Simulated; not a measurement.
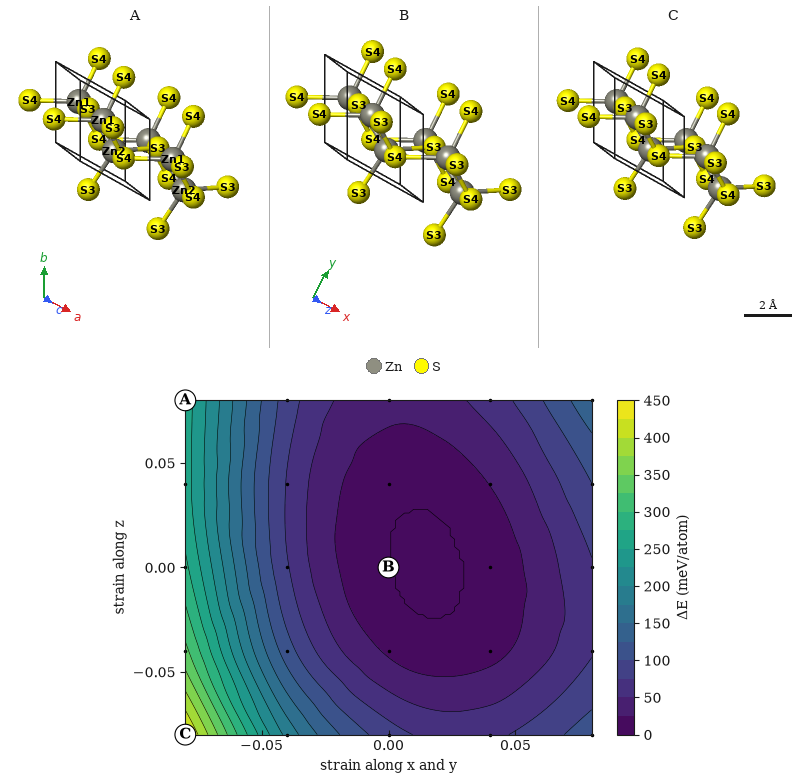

A crystal of ZnS (P6_3mc): the cell is strained equally along x and y and separately along z, with the atoms kept at their fractional coordinates. x, y and z are the Cartesian axes of the input. The map is interpolated between the computed points (dots). The lettered frames are marked on it. A ball-and-stick model of the cell of the calculation, repeated 2 × 1 × 1 with one cell outlined, seen along the c axis, with a slight tilt.

The calculation used DFT PBE, scalar-relativistic, plane waves, PAW. (plane-wave cutoff 420 eV; k-point mesh 12 × 12 × 6; occupations gaussian; smearing width 0.05 eV; no spin polarisation). Energies (free energies at the smearing named) are counted from the cell as listed in its source, which wasn't relaxed.

Question: Where is the lowest point of the map, and what else does it tell?

Answer: In pairs of (strain along x and y; strain along z): the lowest computed point lies at (0.000, 0.000) (0 meV/atom), the highest at (−0.080, −0.080) (431 meV/atom). The valley is tilted: raising the in-plane strain is made harder by raising the strain along z. Over the ranges scanned the energy rises more along the first axis, the in-plane strain. The pressure runs from −8.8 GPa at (0.080, 0.080) to 36.2 GPa at (−0.080, −0.080). The frames lie at A (−0.080, 0.080): 262 meV/atom, B (0.000, 0.000): 0 meV/atom, C (−0.080, −0.080): 431 meV/atom.

The computed points:

Rows: strain along x and y; columns: strain along z; values in meV/atom.

|  | −0.080 | −0.040 | 0.000 | 0.040 | 0.080 |
| --- | --- | --- | --- | --- | --- |
| −0.080 | 431 | 332 | 281 | 261 | 262 |
| −0.040 | 193 | 113 | 78 | 73 | 89 |
| 0.000 | 87 | 21 | 0 | 8 | 34 |
| 0.040 | 70 | 18 | 8 | 26 | 61 |
| 0.080 | 113 | 73 | 73 | 100 | 143 |

Cost: 25 of the runs behind this (PBE single point; inputs of 4 atoms) needed 20 to 37 s of wall time each (median 27 s), on one thread of AMD EPYC (Zen 3). Launch command: `dft run input.yaml --threads 1 --pin off --max-ram 2560MiB --backend cpu --events-out ev --progress --plain --runs-dir out`. The hosts were shared with other jobs. The program was a development build.
